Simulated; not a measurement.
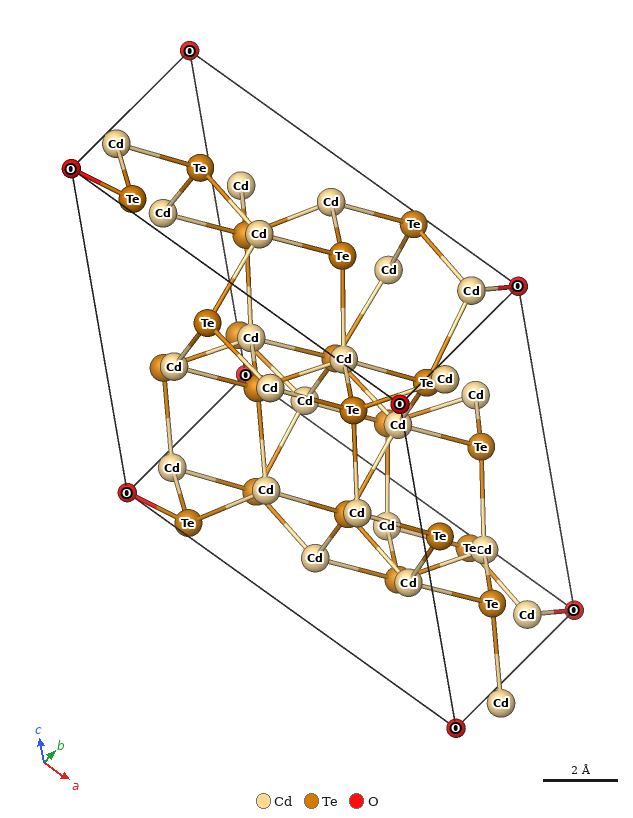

This ball-and-stick model is shown slightly off an axis. Atoms at the boundary of the simulation cell (the box) are drawn once for each face, edge or corner they touch. Cell: a = 11.148 Å, b = 11.148 Å, c = 12.094 Å, α = 115.85°, β = 115.85°, γ = 93.10°.

State composition, symmetry and coordination.

Chemical formula Cd16Te16O. The cell has no symmetry but its translations (space group P1). Counting shared atoms by their share gives 16 Cd, 16 Te, 1 O, or 33 atoms. About every O there is one Cd and one Te in a bent arrangement (about 2.1 Å to Cd, 1.9 Å to Te). The bonds build a three-dimensional framework.

The cell started as a structure listed in the Materials Project, repeated into a supercell with a point defect put in. The atoms were relaxed in a fixed cell with the program, DFT PBE, scalar-relativistic, plane waves, PAW.

Time and hardware: a run of the PBE relaxation behind this (33 atoms in its input) needed 35 min of wall time on 4 threads of Arm Neoverse V1, with a peak memory of 6.8 GiB. The host was shared, and the program was a development build.
